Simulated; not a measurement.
# What a change does: geometry relaxation on TiAl

System: TiAl (P-6m2, 2 atoms in the cell).
Method of run 1: Kohn-Sham DFT of a periodic cell, PBEsol with D3(BJ), built-in PAW, no spin polarisation.

The structure derives from a Materials Project entry. Text and figures count atoms from 1; the logs count them from 0 in places.

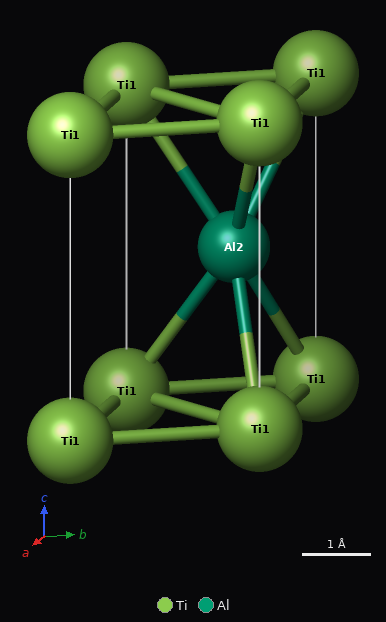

The input geometry (ball-and-stick view of the cell of the calculation, seen slightly off an axis; atoms are numbered from 1 in the order of the input). An atom can appear more than once, as a periodic image. Near neighbours in the periodic cell (some may lie outside the picture): Ti has 6 Al at 2.87 Å and 6 Ti at 2.87 Å; Al has 6 Al at 2.87 Å and 6 Ti at 2.87 Å.

### The input, run 1
```yaml
crystal:
  lattice:
    - [2.8672622327, 0.0, 0.0]
    - [-1.4336311163, 2.4831219328, 0.0]
    - [0.0, 0.0, 4.678083]
  atoms:
    - { symbol: Ti, position: [0.0, 0.0, 0.0] }
    - { symbol: Al, position: [0.3333333333, 0.6666666667, 0.5] }
hamiltonian:
  xc: pbesol
  pseudopotentials: { kind: paw }
  dispersion: d3bj
kpoints:
  mp_grid: { grid: [11, 11, 6] }
scf:
  occupations: { method: fermi_dirac, width: 0.05 }
output:
  forces: true
  stress: true
  eigenvalues: true
relax:
  f_tol: 0.01
  max_steps: 40
  cell: { stress_tol: 0.05 }
```

Command:
```bash
dft run input.yaml --threads 2 --pin off --max-ram 5632MiB --backend cpu --events-out ev --progress --plain --runs-dir out
```

Hardware: 2 threads of Arm Neoverse V2, 112 GiB of memory available, shared host.

### Output, shortened to warnings, some set-up lines, iterations and results (run 1)
```
Basis set: ecut = 420 eV, 663 PW (Γ), exchange–correlation on 40×40×64 points (8 copies of the dense FFT grid, shifted against one another)
Symmetry: 12 space group operations
k-points: 64 of 726 (time reversal used)
Initial density: superposition of atomic densities (neutral atoms: chi_scale 0, normalization atom), corrected by the library's trained network
[...]
SCF iter   1: F=—  HF=-2999.869741 eV  |F-HF|=—  |Δ(HF+E_count)|=         —  Δρ=9.53e-3  dr2=4.40e-2  ethr=1.77e-3  ⟨swp⟩=5.1  Hψ=3936  notcnv=0
SCF iter   2: F=—  HF=-2999.864907 eV  |F-HF|=—  |Δ(HF+E_count)|=   4.83e-3  Δρ=5.95e-3  dr2=2.10e-2  ethr=2.93e-4  ⟨swp⟩=2.0  Hψ=1537  notcnv=0
SCF iter   3: F=—  HF=-2999.861580 eV  |F-HF|=—  |Δ(HF+E_count)|=   3.33e-3  Δρ=1.16e-3  dr2=1.02e-3  ethr=1.40e-4  ⟨swp⟩=2.0  Hψ=1135  notcnv=0
SCF iter   4: F=—  HF=-2999.861312 eV  |F-HF|=—  |Δ(HF+E_count)|=   2.68e-4  Δρ=2.85e-4  dr2=1.06e-5  ethr=6.79e-6  ⟨swp⟩=2.3  Hψ=1034  notcnv=0
SCF iter   5: F=—  HF=-2999.861287 eV  |F-HF|=—  |Δ(HF+E_count)|=   2.54e-5  Δρ=3.59e-5  dr2=5.33e-7  ethr=7.05e-8  ⟨swp⟩=2.1  Hψ=1196  notcnv=0
[... 38 lines ...]
SCF iter   4: F=—  HF=-2999.914774 eV  |F-HF|=—  |Δ(HF+E_count)|=  1.76e-10  Δρ=5.94e-7  dr2=6.58e-11  ethr=3.85e-12  ⟨swp⟩=2.1  Hψ=1004  notcnv=0
SCF iter   5: F=-2999.914774 eV  HF=-2999.914774 eV  |F-HF|=4.55e-13  |Δ(HF+E_count)|=  9.09e-12  Δρ=1.32e-7  dr2=2.11e-12  ethr=1.00e-12  ⟨swp⟩=1.2  Hψ=811  notcnv=0
SCF iter   6: F=-2999.914774 eV  HF=-2999.914774 eV  |F-HF|=4.55e-13  |Δ(HF+E_count)|=    0.00e0  Δρ=2.63e-8  dr2=7.29e-14  ethr=1.00e-12  ⟨swp⟩=3.0  Hψ=2649  notcnv=0
SCF 6 converged in 6 iterations: F = -2999.914774 eV  dr2 = 7.29e-14
relax step   6: F+E_penalty+E_count = -2999.91477386 eV  Δ(F+E_penalty+E_count) = +3.520e-4 eV  max|allowed force component| = 1.532e-17 eV/Å  Δτ_max = 0.0000 Å  P = -0.019 …
basis re-selected at this cell: Δ(F+E_penalty+E_count) = +3.520e-4 eV, ΔP = -0.018 GPa vs the last step (what re-selecting the basis moved, of the pressure what is left beyond the Pulay correction that the steps carried, after the strain that the cell walked since its last selection, with what the …
SCF converged after 6 iterations
Free energy (F): -2999.914774 eV
Harris-Foulkes:  -2999.914774 eV  (|F-HF|=4.55e-13)
Internal energy: -2999.892829 eV  (E = F + TS)
E sigma→0 (E₀):  -2999.903801 eV
Entropy (-TS):   -0.021945 eV (-10.973 meV/atom)
Fermi energy:    11.246251 eV
--- Per-component energies (eV) ---
  E_band       = -155.731277
  E_kinetic    = 298.194285
  E_local      = -1124.759523  (includes V_loc(G=0)·N_el)
  E_nonlocal   = 20.293275
  E_hartree    = 488.782644
  E_xc         = -137.329735
  E_vxc        = -152.255455  (∫ρ·V_xc dr)
  E_paw        = -1477.762650  (= ΣΔE_a)
  E_vpaw       = -174.769261  (= ΣTr[D̂ρ^β])
  E_aug_tail   = 0.000118  (compensation charges beyond the density's cutoff)
  E_ewald      = -1066.490032
  E_disp       = -0.979734  (pairwise vdW)
  E_core_change = 0.158523  (= ΣΔE_core)
  E_smearing   = -0.021945  (= −TS)
  E_closure    = 0.000000  (closes the sum)
  Σ components = -2999.914774   (vs F -2999.914774, Δ=0.00e0)
--- Forces (eV/Å), atoms counted from 1 ---
  atom   1  Ti     0.00000000     0.00000000    -0.00000000
  atom   2  Al     0.00000000     0.00000000    -0.00000000
  max |Σ_I F_I| component: 4.34e-17 eV/Å
--- Stress (GPa, compression-positive) ---
       -0.017860      -0.000000      -0.000000
       -0.000000      -0.017860       0.000000
       -0.000000       0.000000      -0.020574
  P = ⅓ Tr σ = -0.0188 GPa (-0.188 kbar)
--- Relaxed structure (5 steps of the walk, 5 accepted, 1 SCFs on fresh bases) ---
  F+E_penalty+E_count = -2999.91477386 eV   max|allowed force component| = 1.532e-17 eV/Å   (the final SCF, on the basis selected at the relaxed cell)
  cell:  # Å, volume = 31.0975 Å³
    - [2.8038516673216276, -2.8229009130344936e-11, 2.4432547567375002e-29]
    - [-1.4019258336363667, 2.4282067723579988, -2.1016620041031847e-18]
    - [-3.7336707498151916e-34, -3.959430732399964e-18, 4.567560247506836]
  atoms:
    - { symbol: Ti, position: [9.22019166242425e-53, -3.700743415524895e-17, 9.606149649126682e-35] }
[...]
```

For run 2 the input was changed thus:
```diff
-  dispersion: d3bj
+  dispersion: d4
```

How does run 2 compare with run 1?

The total energies belong to different models, so their difference says nothing on which is more stable or more accurate. The volume per atom goes from 15.55 to 16.01 Å³. The SCF takes 30 iterations over all geometry steps against 36.

### Output, shortened to warnings, some set-up lines, iterations and results (run 2)
```
Basis set: ecut = 420 eV, 663 PW (Γ), exchange–correlation on 40×40×64 points (8 copies of the dense FFT grid, shifted against one another)
Symmetry: 12 space group operations
k-points: 64 of 726 (time reversal used)
Initial density: superposition of atomic densities (neutral atoms: chi_scale 0, normalization atom), corrected by the library's trained network
[...]
SCF iter   1: F=—  HF=-2999.275441 eV  |F-HF|=—  |Δ(HF+E_count)|=         —  Δρ=9.53e-3  dr2=4.40e-2  ethr=1.77e-3  ⟨swp⟩=5.1  Hψ=3936  notcnv=0
SCF iter   2: F=—  HF=-2999.270607 eV  |F-HF|=—  |Δ(HF+E_count)|=   4.83e-3  Δρ=5.95e-3  dr2=2.10e-2  ethr=2.93e-4  ⟨swp⟩=2.0  Hψ=1537  notcnv=0
SCF iter   3: F=—  HF=-2999.267280 eV  |F-HF|=—  |Δ(HF+E_count)|=   3.33e-3  Δρ=1.16e-3  dr2=1.02e-3  ethr=1.40e-4  ⟨swp⟩=2.0  Hψ=1135  notcnv=0
SCF iter   4: F=—  HF=-2999.267012 eV  |F-HF|=—  |Δ(HF+E_count)|=   2.68e-4  Δρ=2.85e-4  dr2=1.06e-5  ethr=6.79e-6  ⟨swp⟩=2.3  Hψ=1034  notcnv=0
SCF iter   5: F=—  HF=-2999.266986 eV  |F-HF|=—  |Δ(HF+E_count)|=   2.54e-5  Δρ=3.59e-5  dr2=5.33e-7  ethr=7.05e-8  ⟨swp⟩=2.1  Hψ=1196  notcnv=0
[... 30 lines ...]
SCF iter   4: F=—  HF=-2999.286013 eV  |F-HF|=—  |Δ(HF+E_count)|=  8.19e-12  Δρ=4.98e-7  dr2=3.86e-11  ethr=4.17e-12  ⟨swp⟩=2.0  Hψ=981  notcnv=0
SCF iter   5: F=-2999.286013 eV  HF=-2999.286013 eV  |F-HF|=1.36e-12  |Δ(HF+E_count)|=  9.55e-12  Δρ=1.35e-7  dr2=1.95e-12  ethr=1.00e-12  ⟨swp⟩=1.0  Hψ=768  notcnv=0
SCF iter   6: F=-2999.286013 eV  HF=-2999.286013 eV  |F-HF|=4.55e-13  |Δ(HF+E_count)|=  9.09e-13  Δρ=2.36e-8  dr2=5.91e-14  ethr=1.00e-12  ⟨swp⟩=3.0  Hψ=2567  notcnv=0
SCF 5 converged in 6 iterations: F = -2999.286013 eV  dr2 = 5.91e-14
relax step   5: F+E_penalty+E_count = -2999.28601271 eV  Δ(F+E_penalty+E_count) = +2.308e-4 eV  max|allowed force component| = 3.773e-17 eV/Å  Δτ_max = 0.0000 Å  P = -0.023 …
basis re-selected at this cell: Δ(F+E_penalty+E_count) = +2.308e-4 eV, ΔP = -0.012 GPa vs the last step (what re-selecting the basis moved, of the pressure what is left beyond the Pulay correction that the steps carried, after the strain that the cell walked since its last selection, with what the …
SCF converged after 6 iterations
Free energy (F): -2999.286013 eV
Harris-Foulkes:  -2999.286013 eV  (|F-HF|=4.55e-13)
Internal energy: -2999.262833 eV  (E = F + TS)
E sigma→0 (E₀):  -2999.274423 eV
Entropy (-TS):   -0.023179 eV (-11.590 meV/atom)
Fermi energy:    10.847385 eV
--- Per-component energies (eV) ---
  E_band       = -161.929346
  E_kinetic    = 296.859825
  E_local      = -1135.414880  (includes V_loc(G=0)·N_el)
  E_nonlocal   = 20.097967
  E_hartree    = 491.310129
  E_xc         = -136.847409
  E_vxc        = -151.624722  (∫ρ·V_xc dr)
  E_paw        = -1477.551035  (= ΣΔE_a)
  E_vpaw       = -174.467907  (= ΣTr[D̂ρ^β])
  E_aug_tail   = 0.000114  (compensation charges beyond the density's cutoff)
  E_ewald      = -1057.543860
  E_disp       = -0.332208  (pairwise vdW)
  E_core_change = 0.158523  (= ΣΔE_core)
  E_smearing   = -0.023179  (= −TS)
  E_closure    = -0.000000  (closes the sum)
  Σ components = -2999.286013   (vs F -2999.286013, Δ=0.00e0)
--- Forces (eV/Å), atoms counted from 1 ---
  atom   1  Ti     0.00000000     0.00000000    -0.00000000
  atom   2  Al     0.00000000     0.00000000    -0.00000000
  max |Σ_I F_I| component: 9.11e-17 eV/Å
--- Stress (GPa, compression-positive) ---
       -0.019870      -0.000000       0.000000
        0.000000      -0.019870      -0.000000
        0.000000      -0.000000      -0.029009
  P = ⅓ Tr σ = -0.0229 GPa (-0.229 kbar)
--- Relaxed structure (4 steps of the walk, 4 accepted, 1 SCFs on fresh bases) ---
  F+E_penalty+E_count = -2999.28601271 eV   max|allowed force component| = 3.773e-17 eV/Å   (the final SCF, on the basis selected at the relaxed cell)
  cell:  # Å, volume = 32.0123 Å³
    - [2.83605940333239, -2.8553274856179614e-11, 1.521441752328464e-29]
    - [-1.418029701641467, 2.456099489941864, -1.3087798852473033e-18]
    - [-1.2134429936899372e-33, -2.4656787292523437e-18, 4.595738832744867]
  atoms:
    - { symbol: Ti, position: [6.162975822039155e-33, -3.7007434155248937e-17, 1.8322443917809705e-34] }
[...]
```

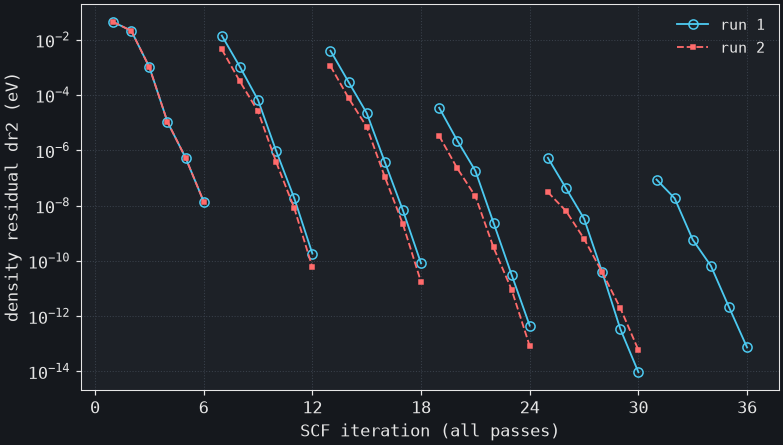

Convergence of the two runs: density residual dr2 against the SCF iteration. A break in a curve parts two SCF passes. Run 1 takes 36 iterations in all, and run 2 takes 30.

### The two runs side by side

| quantity | run 1 | run 2 |
| --- | --- | --- |
| outcome | converged | converged |
| free energy per atom (eV) | −1499.9574 | −1499.6430 |
| energy per atom, smearing taken to zero (eV) | −1499.9519 | −1499.6372 |
| gap on the mesh (eV) | 0.00 | 0.00 |
| pressure (GPa) | −0.02 | −0.02 |
| volume per atom (Å³) | 15.55 | 16.01 |
| largest force (eV/Å) | 0.000 | 0.000 |
| SCF iterations | 36 | 30 |
| irreducible k-points | 64 | 64 |
| wall time (shared host) | 7.9 s | 7.5 s |
